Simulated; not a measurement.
## Geometry relaxation, with input and output: BaO (part 1 of 2)

System: BaO (P6₃/mmc, 12 atoms in the cell).
Method: DFT PBE, scalar-relativistic, plane waves, PAW, no spin polarisation.

The structure was made by a generator, so it may or may not be a known phase.

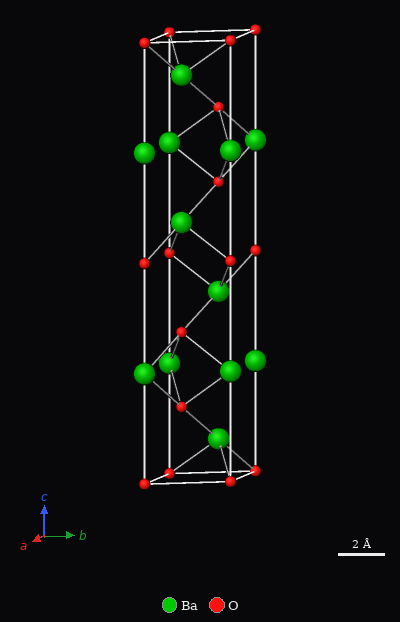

Figure 1. The structure as given in the input (ball-and-stick view of the cell of the calculation, seen slightly off an axis). Near neighbours in the crystal (not all of them lie inside the picture): Ba has 6 O at 2.77 to 2.79 Å; O has 6 Ba at 2.77 to 2.79 Å.

**Key numbers**

| quantity | value |
| --- | --- |
| outcome | converged |
| space group (tolerance 0.01 Å) | P6₃/mmc (194) |
| electrons treated | 96 |
| free energy | −39117.1482 eV |
| Fermi energy | 8.348 eV |
| gap on the k-point mesh | 2.41 eV |
| pressure | 0.00 GPa |
| final volume | 257.07 Å³ |
| largest force (length of the vector) at the end | under 0.001 eV/Å |
| final cell | a = 3.895 Å, b = 3.895 Å, c = 19.569 Å, α = 90.00°, β = 90.00°, γ = 120.00° |
| hardware | 1 thread of Intel Xeon (Sapphire Rapids), 16 GiB of memory available, shared host |
| wall time | 1.7 min |
| peak memory | 0.79 GiB |

**Input**
```yaml
crystal:
  lattice:
    - [3.8948293808, 0.0, 0.0]
    - [-1.9474146904, 3.3730211872, 0.0]
    - [0.0, 0.0, 19.5701384386]
  atoms:
    - { symbol: Ba, position: [0.6666666667, 0.3333333333, 0.9170224306] }
    - { symbol: Ba, position: [0.3333333333, 0.6666666667, 0.4170224306] }
    - { symbol: Ba, position: [0.3333333333, 0.6666666667, 0.0829775694] }
    - { symbol: Ba, position: [0.6666666667, 0.3333333333, 0.5829775694] }
    - { symbol: Ba, position: [0.0, 0.0, 0.25] }
    - { symbol: Ba, position: [0.0, 0.0, 0.75] }
    - { symbol: O, position: [0.6666666667, 0.3333333333, 0.3345429522] }
    - { symbol: O, position: [0.3333333333, 0.6666666667, 0.8345429522] }
    - { symbol: O, position: [0.3333333333, 0.6666666667, 0.6654570478] }
    - { symbol: O, position: [0.6666666667, 0.3333333333, 0.1654570478] }
    - { symbol: O, position: [0.0, 0.0, 0.0] }
    - { symbol: O, position: [0.0, 0.0, 0.5] }
basis:
  ecutwfc: 420
kpoints:
  mp_grid: { grid: [12, 12, 2] }
hamiltonian:
  xc: pbe
scf:
  occupations: { method: fixed }
output:
  forces: true
  stress: true
  eigenvalues: true
relax:
  adjacent_minimum: "off"
  f_tol: 0.001
  max_steps: 60
  cell: { stress_tol: 0.01 }
```

Launched with:
```bash
dft run input.yaml --threads 1 --pin off --max-ram 2560MiB --backend cpu --events-out ev --progress --plain --runs-dir out
```

**What the program printed**
```
Engine: dft, x86_64-unknown-linux-gnu
Pseudopotentials: kind: paw
Pseudopotential: Ba, paw, valence charge 10, recommended cutoff 420 eV (normal), Ba.paw
Pseudopotential: O, paw, valence charge 6, recommended cutoff 420 eV (normal), O.paw
Functional definition: PBE
  parameter kappa = 0.804
  parameter beta = 0.06672455060314922
  exchange = pbe_x(kappa = kappa, mu = beta*pi^2/3)
  correlation = pbe_c(beta = beta)
Crystal: 12 atoms, lattice volume = 257.100 Å³
Basis set: ecut = 420 eV, 5117 PW (Γ), exchange–correlation on 54×54×270 points (8 copies of the dense FFT grid, shifted against one another)
Bands: 60, of which v1, the nominal top of the filled ones, is band 48 counted from 1 (47 counted from 0)
Symmetry: 24 space group operations
Space group: P63/mmc (ITA 194), of the structure as read, at distance tolerance 6.4e-5 Å
k-points: 38 of 288
Non-local potential: Ba, projectors of the file, l = 0: 3, l = 1: 2, l = 2: 2, l = 3: 2
Non-local potential: O, projectors of the file, l = 0: 2, l = 1: 2, l = 2: 1
PAW form: soft (Blöchl's): semilocal exchange-correlation on the pseudo side does not see the compensation charge
PAW one-centre angular grid: Ba, 194 points (default); XC on 64 Gauss nodes
PAW one-centre angular grid: O, 110 points (default); XC on 64 Gauss nodes
Initial density: superposition of atomic densities (neutral atoms: chi_scale 0, normalization atom), corrected by the library's trained network
Initial wavefunctions: pseudopotential atomic-orbital guess
Functional: x = pbe(κ = 0.804, μ = 0.2195149727645171), c = pbe(β = 0.06672455060314922)
SCF iter   1: F=—  HF=-39117.146629 eV  |F-HF|=—  |Δ(HF+E_count)|=         —  Δρ=1.24e-3  dr2=3.48e-3  ethr=1.77e-3  ⟨swp⟩=5.2  Hψ=9337  notcnv=0  defer=364
preconditioner: auto → Resta (q_TF=auto, 2.315 Å⁻¹)  ε∞=4.1  [insulator: Δε(μ)=2.405 eV  Ē_g=12.038 eV  n_scr=68 (ndim 8)  ℏωp=21.2 eV  f_vac=0.000  ε∞_Penn≈4.1]
SCF iter   2: F=—  HF=-39117.147039 eV  |F-HF|=—  |Δ(HF+E_count)|=   4.10e-4  Δρ=6.87e-4  dr2=8.89e-4  ethr=3.62e-6  ⟨swp⟩=2.8  Hψ=4455  notcnv=0  defer=380
SCF iter   3: F=—  HF=-39117.147846 eV  |F-HF|=—  |Δ(HF+E_count)|=   8.06e-4  Δρ=3.96e-4  dr2=4.29e-4  ethr=9.26e-7  ⟨swp⟩=2.2  Hψ=3628  notcnv=0  defer=380
SCF iter   4: F=—  HF=-39117.148011 eV  |F-HF|=—  |Δ(HF+E_count)|=   1.65e-4  Δρ=7.98e-5  dr2=1.41e-5  ethr=4.47e-7  ⟨swp⟩=2.1  Hψ=3170  notcnv=0  defer=380
SCF iter   5: F=—  HF=-39117.148188 eV  |F-HF|=—  |Δ(HF+E_count)|=   1.77e-4  Δρ=4.14e-5  dr2=4.51e-6  ethr=1.47e-8  ⟨swp⟩=2.0  Hψ=3921  notcnv=0  defer=360
SCF iter   6: F=—  HF=-39117.148189 eV  |F-HF|=—  |Δ(HF+E_count)|=   1.46e-6  Δρ=2.75e-5  dr2=1.64e-6  ethr=4.70e-9  ⟨swp⟩=2.0  Hψ=3652  notcnv=0  defer=363
SCF iter   7: F=—  HF=-39117.148189 eV  |F-HF|=—  |Δ(HF+E_count)|=   3.66e-8  Δρ=6.59e-6  dr2=1.14e-7  ethr=1.71e-9  ⟨swp⟩=2.0  Hψ=2738  notcnv=0  defer=364
SCF iter   8: F=-39117.148190 eV  HF=-39117.148190 eV  |F-HF|=5.33e-9  |Δ(HF+E_count)|=   8.60e-8  Δρ=1.35e-6  dr2=6.91e-9  ethr=1.04e-10  ⟨swp⟩=17.4  Hψ=15354  notcnv=0
SCF 1 converged in 8 iterations: F = -39117.148190 eV  dr2 = 6.91e-9
  greatest PAW one-centre occupation: 0.955 electrons in one spin orbital (limit 2), on the Ba atom at site 3 (counted from 0), in its partial waves of l = 0
relax step   1: F+E_penalty+E_count = -39117.14818953 eV  Δ(F+E_penalty+E_count) = +0.000e0 eV  max|allowed force component| = 5.711e-4 eV/Å  Δτ_max = 0.0000 Å  P = -0.009 GPa  Ω = 257.100 Å³  (8 SCF iters, dr2 threshold 1.00e-7 eV, accepted)
Crystal: 12 atoms, lattice volume = 256.972 Å³
Initial density: handed on by an earlier stage of this run
Initial wavefunctions: those handed on with the density
iter 1 solved again at ethr=3.10e-9 eV; its pass at ethr=3.10e-3 eV (dr2=2.97e-6 eV) is discarded
SCF iter   1: F=—  HF=-39117.148340 eV  |F-HF|=—  |Δ(HF+E_count)|=         —  Δρ=4.42e-5  dr2=2.59e-6  ethr=3.10e-9  ⟨swp⟩=2.0  Hψ=8170  notcnv=0  defer=224
preconditioner: auto → Resta (q_TF=auto, 2.315 Å⁻¹)  ε∞=4.1  [insulator: Δε(μ)=2.412 eV  Ē_g=11.979 eV  n_scr=68 (ndim 8)  ℏωp=21.2 eV  f_vac=0.002  ε∞_Penn≈4.1]
SCF iter   2: F=—  HF=-39117.148400 eV  |F-HF|=—  |Δ(HF+E_count)|=   6.00e-5  Δρ=2.02e-5  dr2=5.79e-7  ethr=2.70e-9  ⟨swp⟩=2.0  Hψ=3358  notcnv=0  defer=224
SCF iter   3: F=—  HF=-39117.148400 eV  |F-HF|=—  |Δ(HF+E_count)|=   1.41e-7  Δρ=1.21e-5  dr2=3.51e-7  ethr=6.03e-10  ⟨swp⟩=2.0  Hψ=3650  notcnv=0  defer=224
SCF iter   4: F=—  HF=-39117.148400 eV  |F-HF|=—  |Δ(HF+E_count)|=   3.03e-8  Δρ=3.02e-6  dr2=1.76e-8  ethr=3.65e-10  ⟨swp⟩=2.0  Hψ=3302  notcnv=0  defer=224
SCF iter   5: F=—  HF=-39117.148400 eV  |F-HF|=—  |Δ(HF+E_count)|=   2.45e-8  Δρ=9.18e-7  dr2=1.87e-9  ethr=1.83e-11  ⟨swp⟩=2.0  Hψ=3509  notcnv=0  defer=224
SCF iter   6: F=—  HF=-39117.148400 eV  |F-HF|=—  |Δ(HF+E_count)|=  8.95e-10  Δρ=7.02e-7  dr2=1.34e-9  ethr=1.00e-12  ⟨swp⟩=9.7  Hψ=12266  notcnv=0
SCF iter   7: F=-39117.148400 eV  HF=-39117.148400 eV  |F-HF|=6.55e-11  |Δ(HF+E_count)|=  5.82e-11  Δρ=2.58e-7  dr2=2.00e-10  ethr=1.00e-12  ⟨swp⟩=2.1  Hψ=7026  notcnv=0
SCF 2 converged in 7 iterations: F = -39117.148400 eV  dr2 = 2.00e-10
relax step   2: F+E_penalty+E_count = -39117.14840002 eV  Δ(F+E_penalty+E_count) = -2.105e-4 eV  max|allowed force component| = 3.768e-3 eV/Å  Δτ_max = 0.0005 Å  P = +0.027 GPa  Ω = 256.972 Å³  energy of the carried Pulay correction = +2.221e-4 eV  (7 SCF iters, dr2 threshold 4.12e-10 eV, rejected (line search))
Crystal: 12 atoms, lattice volume = 257.069 Å³
iter 1 solved again at ethr=2.23e-9 eV; its pass at ethr=3.10e-3 eV (dr2=2.14e-6 eV) is discarded
SCF iter   1: F=—  HF=-39117.148184 eV  |F-HF|=—  |Δ(HF+E_count)|=         —  Δρ=3.77e-5  dr2=1.94e-6  ethr=2.23e-9  ⟨swp⟩=2.0  Hψ=8170  notcnv=0  defer=221
SCF iter   2: F=—  HF=-39117.148244 eV  |F-HF|=—  |Δ(HF+E_count)|=   6.01e-5  Δρ=1.71e-5  dr2=4.24e-7  ethr=2.02e-9  ⟨swp⟩=2.0  Hψ=3358  notcnv=0  defer=221
SCF iter   3: F=—  HF=-39117.148244 eV  |F-HF|=—  |Δ(HF+E_count)|=   4.75e-8  Δρ=1.04e-5  dr2=2.57e-7  ethr=4.41e-10  ⟨swp⟩=2.0  Hψ=3650  notcnv=0  defer=221
SCF iter   4: F=—  HF=-39117.148244 eV  |F-HF|=—  |Δ(HF+E_count)|=   2.81e-8  Δρ=2.51e-6  dr2=1.13e-8  ethr=2.68e-10  ⟨swp⟩=2.0  Hψ=3203  notcnv=0  defer=221
SCF iter   5: F=—  HF=-39117.148244 eV  |F-HF|=—  |Δ(HF+E_count)|=   1.21e-8  Δρ=7.85e-7  dr2=1.30e-9  ethr=1.17e-11  ⟨swp⟩=2.0  Hψ=3437  notcnv=0  defer=221
SCF iter   6: F=—  HF=-39117.148244 eV  |F-HF|=—  |Δ(HF+E_count)|=  4.00e-10  Δρ=4.56e-7  dr2=5.85e-10  ethr=1.35e-12  ⟨swp⟩=2.1  Hψ=3600  notcnv=0  defer=221
SCF iter   7: F=—  HF=-39117.148244 eV  |F-HF|=—  |Δ(HF+E_count)|=  1.31e-10  Δρ=1.78e-7  dr2=1.01e-10  ethr=1.00e-12  ⟨swp⟩=2.2  Hψ=2816  notcnv=0  defer=221
SCF iter   8: F=—  HF=-39117.148244 eV  |F-HF|=—  |Δ(HF+E_count)|=  5.09e-11  Δρ=4.41e-8  dr2=6.22e-12  ethr=1.00e-12  ⟨swp⟩=1.0  Hψ=2054  notcnv=0  defer=221
SCF iter   9: F=-39117.148244 eV  HF=-39117.148244 eV  |F-HF|=7.28e-12  |Δ(HF+E_count)|=    0.00e0  Δρ=7.55e-9  dr2=1.37e-13  ethr=1.00e-12  ⟨swp⟩=9.6  Hψ=12998  notcnv=0
SCF 3 converged in 9 iterations: F = -39117.148244 eV  dr2 = 1.37e-13
relax step   3: F+E_penalty+E_count = -39117.14824404 eV  Δ(F+E_penalty+E_count) = -5.451e-5 eV  max|allowed force component| = 7.801e-5 eV/Å  Δτ_max = 0.0001 Å  P = -0.000 GPa  Ω = 257.069 Å³  energy of the carried Pulay correction = +5.338e-5 eV  (9 SCF iters, accepted)
Initial wavefunctions: pseudopotential atomic-orbital guess (no wavefunctions were taken with the density)
iter 1 solved again at ethr=1.01e-8 eV; its pass at ethr=3.10e-3 eV (dr2=9.68e-6 eV) is discarded
SCF iter   1: F=—  HF=-39117.147973 eV  |F-HF|=—  |Δ(HF+E_count)|=         —  Δρ=1.23e-6  dr2=7.56e-10  ethr=1.01e-8  ⟨swp⟩=3.9  Hψ=15758  notcnv=0  defer=380
preconditioner: auto → Resta (q_TF=auto, 2.315 Å⁻¹)  ε∞=4.1  [insulator: Δε(μ)=2.412 eV  Ē_g=12.046 eV  n_scr=68 (ndim 8)  ℏωp=21.2 eV  f_vac=0.002  ε∞_Penn≈4.1]
SCF iter   2: F=—  HF=-39117.148156 eV  |F-HF|=—  |Δ(HF+E_count)|=   1.82e-4  Δρ=6.86e-7  dr2=6.48e-10  ethr=1.00e-12  ⟨swp⟩=3.1  Hψ=5460  notcnv=0  defer=374
SCF iter   3: F=—  HF=-39117.148156 eV  |F-HF|=—  |Δ(HF+E_count)|=  1.46e-10  Δρ=3.86e-7  dr2=4.66e-11  ethr=1.00e-12  ⟨swp⟩=2.0  Hψ=2727  notcnv=0  defer=374
SCF iter   4: F=—  HF=-39117.148156 eV  |F-HF|=—  |Δ(HF+E_count)|=  1.96e-10  Δρ=7.12e-8  dr2=6.22e-12  ethr=1.00e-12  ⟨swp⟩=1.0  Hψ=2052  notcnv=0  defer=374
SCF iter   5: F=-39117.148156 eV  HF=-39117.148156 eV  |F-HF|=7.28e-12  |Δ(HF+E_count)|=  1.46e-11  Δρ=1.61e-8  dr2=6.46e-13  ethr=1.00e-12  ⟨swp⟩=17.5  Hψ=15676  notcnv=0
SCF 4 converged in 5 iterations: F = -39117.148156 eV  dr2 = 6.46e-13
  greatest PAW one-centre occupation: 0.955 electrons in one spin orbital (limit 2), on the Ba atom at site 2 (counted from 0), in its partial waves of l = 0
relax step   4: F+E_penalty+E_count = -39117.14815553 eV  Δ(F+E_penalty+E_count) = +8.851e-5 eV  max|allowed force component| = 7.774e-5 eV/Å  Δτ_max = 0.0000 Å  P = -0.001 GPa  Ω = 257.069 Å³  stress off target by 6.79e-4 GPa  SCF on the basis re-selected at this cell (its energy is not comparable with the rows above)  (5 SCF iters)
```

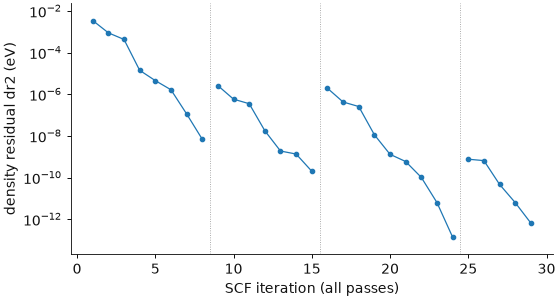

Figure 2. Convergence of the self-consistent field: density residual dr2 against the SCF iteration. The dotted lines part the SCF passes of the relaxation: geometry steps, rejected trials and re-solves on a re-selected basis. The passes take 8, 7, 9 and 5 iterations.

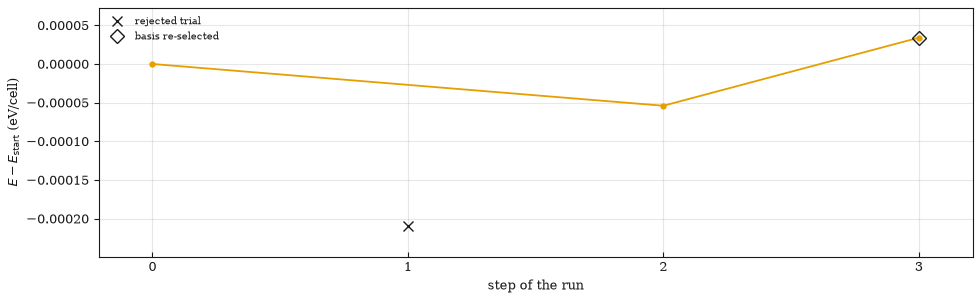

Figure 3. Progress of the relaxation, step by step (the first geometry is step 0 here and step 1 in the log). No atom moves by more than 0.005 Å. The cell stays as it was. The space group stays P6_3/mmc (No. 194). After 2 geometry steps the energy has fallen by 0.1 meV per cell of the calculation. The largest force component goes from 0.00057 to under 0.0001 eV/Å. Pressure: −0.01 GPa at the start and 0.00 GPa at the end. The line search rejected the trial step at point 1 (counted from 0) and went back. A last SCF at the same geometry on a re-selected plane-wave basis shifts the energy by +0.1 meV per cell of the calculation. (Atoms are counted from 1 in the order of the input.)

```
basis re-selected at this cell: Δ(F+E_penalty+E_count) = +8.851e-5 eV, ΔP = -0.000 GPa vs the last step (what re-selecting the basis moved, of the pressure what is left beyond the Pulay correction that the steps carried, after the strain that the cell walked since its last selection, with what the two solves' SCF thresholds leave and, on support functions, any second-order correction that the steps lacked; it is no measure of the basis error at this ecutwfc). This SCF's stress stands 6.79e-4 GPa from its target on what of the cell is left free (relax.cell.stress_tol is 1.00e-2 GPa) and its largest allowed force component is 7.77e-5 eV/Å (relax.f_tol is 1.00e-3 eV/Å): within both
SCF converged after 5 iterations
Free energy (F): -39117.148156 eV
Harris-Foulkes:  -39117.148156 eV  (|F-HF|=7.28e-12)
Internal energy: -39117.148156 eV  (E = F + TS)
E sigma→0 (E₀):  -39117.148156 eV
Fermi energy:    8.348429 eV
```
